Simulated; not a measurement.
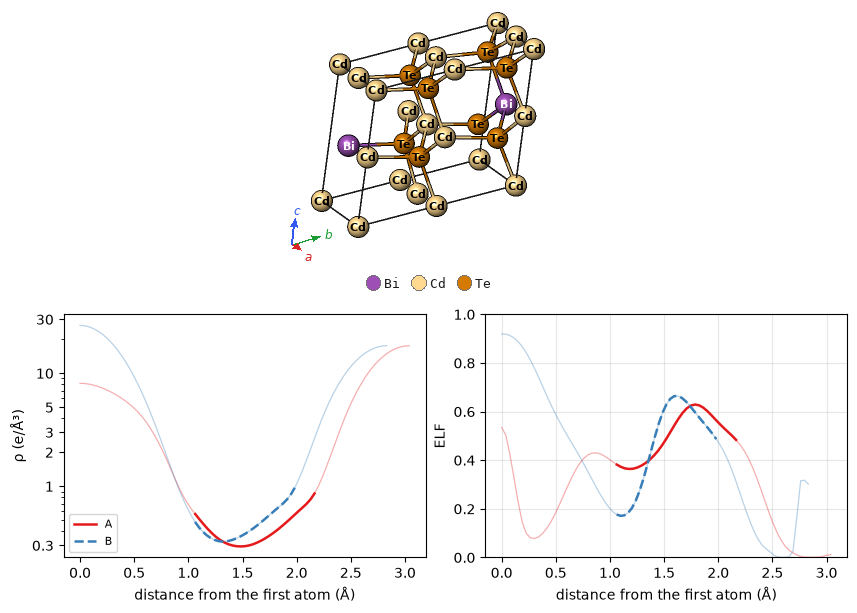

Figure. Cd7BiTe8 (cell with a defect). Valence charge density (pseudo) and electron localisation function along straight lines between neighbouring atoms. Thin, pale parts lie inside the atomic spheres. The structure is drawn too.

The SCF solution may not be the lowest one; the program warned that a starting moment wasn't kept; spin-polarised.

Level of theory: DFT PBE, scalar-relativistic, plane waves, PAW.

The density is the valence pseudo-density of a PAW calculation; it isn't the true density close to the nuclei.

Which curve belongs to which contact (Bi–Te and Cd–Te)? The first atom named is at distance zero.

Answer. Curve A: Bi–Te (3.04 Å): ρ is about 0.3 e/Å³ halfway; the ELF peaks at about 0.65 in the valence shell of Te, 1.3 Å from its nucleus, and drops to about 0.35 between the two atoms. Curve B: Cd–Te (2.83 Å): the density is about 0.34 e/Å³ at the midpoint; the ELF is about 0.50 at the midpoint.

A run of the PBE relaxation behind this (16 atoms in its input) took 29 min of wall time on 2 threads of AMD EPYC 9R14 (Zen 4), with a peak memory of 2.9 GiB. The host was shared with other jobs. The program was a development build.
